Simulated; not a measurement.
```xyz
8
Lattice="3.9629 0.0000 0.0000 0.0000 4.2335 0.0000 0.0000 0.0000 22.7020" Properties=species:S:1:pos:R:3 pbc="T T T"
Ge    2.9721    2.5357    4.5890
Se    0.9907    0.0740    4.5000
Se    2.9721    2.1908    7.1010
Ge    0.9907    0.4189    7.0122
Ge    0.9907    2.0065   10.8999
Se    2.9721    3.7783   10.8109
Se    0.9907    1.6616   13.4121
Ge    2.9721    4.1232   13.3231
```

A point of a scan over the structure, not its minimum; PAW files of the earlier set (soft_1).

Method: DFT PBE+D3(BJ), scalar-relativistic, plane waves, PAW.

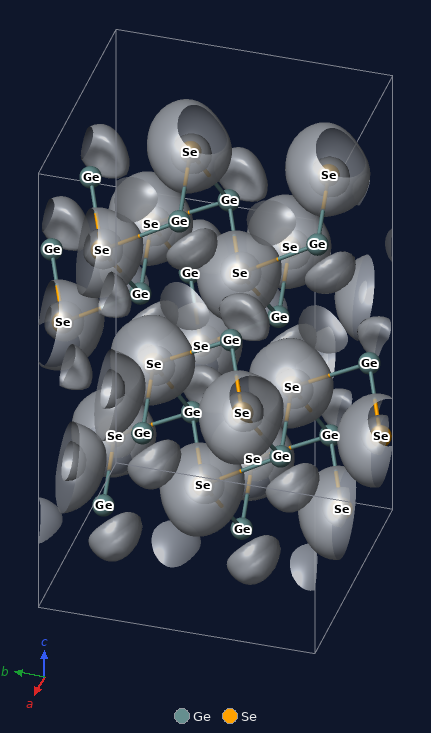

GeSe (slab). Isosurface of the electron localisation function at 0.65 (grey), seen at an oblique angle. Only the valence region is drawn (cores and ρ < 0.01 e/Å³ removed). Sticks mark near contacts.

Core electrons are frozen (PAW), and the valence fields are smoothed inside the atomic spheres.

### Identify the bonds, lone pairs and shells in this picture.

The surface consists of four regions on Se in which the atom's valence shell and bonds are merged and four lobes on Ge, pointing away from the bonds (lone pairs), counted in one cell of 8 atoms. Counts are for one cell; the picture repeats the cell along the surface. Along the contacts the grid gives the following. Ge–Se (2.54 Å): the ELF is about 0.70 at the midpoint. Ge–Se (2.66 Å): the ELF is about 0.60 at the midpoint.

The PBE+D3(BJ) single point behind this (8 atoms in its input) took 29 s on 2 threads of Arm Neoverse V2, with a peak memory of 0.76 GiB. Launch command: `dft run input.yaml --threads 2 --pin off --max-ram 6144MiB --backend cpu --events-out ev --progress --plain --runs-dir out`. The host was shared, and the program was a development build.
